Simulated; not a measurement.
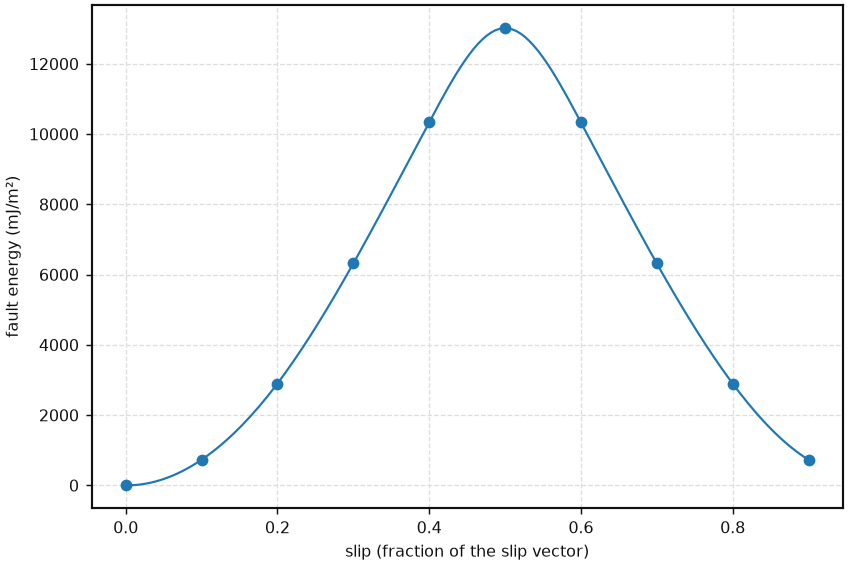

The picture above shows the fault energy against slip for C, space group P6_3/mmc (No. 194).

Starting cell:
```yaml
crystal:
  lattice:
    - [-2.50984, 0.00000, 0.00000]
    - [-1.25492, -2.17358, 0.00000]
    - [0.00000, 0.00000, 16.56065]
  atoms:
    - { symbol: C, position: [0.00000, 0.00000, 0.67147] }
    - { symbol: C, position: [0.00000, 0.00000, 0.17147] }
    - { symbol: C, position: [0.00000, 0.00000, 0.92147] }
    - { symbol: C, position: [0.00000, 0.00000, 0.42147] }
    - { symbol: C, position: [0.00000, 0.00000, 0.82853] }
    - { symbol: C, position: [0.00000, 0.00000, 0.32853] }
    - { symbol: C, position: [0.00000, 0.00000, 0.07853] }
    - { symbol: C, position: [0.00000, 0.00000, 0.57853] }
    - { symbol: C, position: [0.33333, 0.33333, 0.70275] }
    - { symbol: C, position: [0.33333, 0.33333, 0.20275] }
    - { symbol: C, position: [0.66667, 0.66667, 0.95275] }
    - { symbol: C, position: [0.66667, 0.66667, 0.45275] }
    - { symbol: C, position: [0.33333, 0.33333, 0.79725] }
    - { symbol: C, position: [0.33333, 0.33333, 0.29725] }
    - { symbol: C, position: [0.66667, 0.66667, 0.04725] }
    - { symbol: C, position: [0.66667, 0.66667, 0.54725] }
```

Computed with an electronic-structure code: rigid slide of a crystal across a plane by tilting cell vector c, one fault a cell, unrelaxed, by plane-wave density functional theory with PAW datasets, free energies less that of the undisturbed cell; scalar-relativistic. Level: r2SCAN, no spin polarisation.

| setting | value |
| --- | --- |
| wave cutoff | 500 eV |
| k mesh | 10×10×2 |
| occupations | Gaussian |
| smearing width | 0.05 eV |
| k shift | (0, 0, 0) (mesh steps) |
| start | relaxed |
| height of the cut | 0 (fraction of cell vector c) |
| slip vector | (1, 0) (multiples of cell vectors a and b) |

The points at slip 0.6, 0.7, 0.8 and 0.9 follow from computed ones by symmetry.

From this curve and the settings, what does the calculation give for the shear traction and gap on the k mesh at the same points?

The shear traction goes from 0 GPa at slip 0.0 to −58 GPa at 0.9, not monotonically, with a high of 155 GPa at 0.4 and a low of −155 GPa at 0.6. The gap on the k mesh is zero at slip 0.5 and open elsewhere, at most 4.799 eV at 0.0.

| slip (fraction of the slip vector) | shear traction (GPa) | gap on the k mesh (eV) |
| --- | --- | --- |
| 0.0 | 0 | 4.799 |
| 0.1 | 58 | 4.715 |
| 0.2 | 114 | 4.240 |
| 0.3 | 155 | 2.800 |
| 0.4 | 155 | 1.141 |
| 0.5 | 0 | 0.000 |
| 0.6 | −155 | 1.141 |
| 0.7 | −155 | 2.800 |
| 0.8 | −114 | 4.240 |
| 0.9 | −58 | 4.715 |

Note: gap closes along the scan on a mesh chosen for the insulator.

Cost: 6 of the runs behind this (r2SCAN single point; inputs of 16 atoms) took 4.5 to 22 s of wall time each (median 18 s), on 2 threads of virtual AMD Turin (Zen 5). Launch command: `dft run input.yaml --threads 2 --pin off --max-ram 5120MiB --backend cpu --events-out ev --progress --plain --runs-dir out`. The hosts were shared with other jobs. The program was a development build.
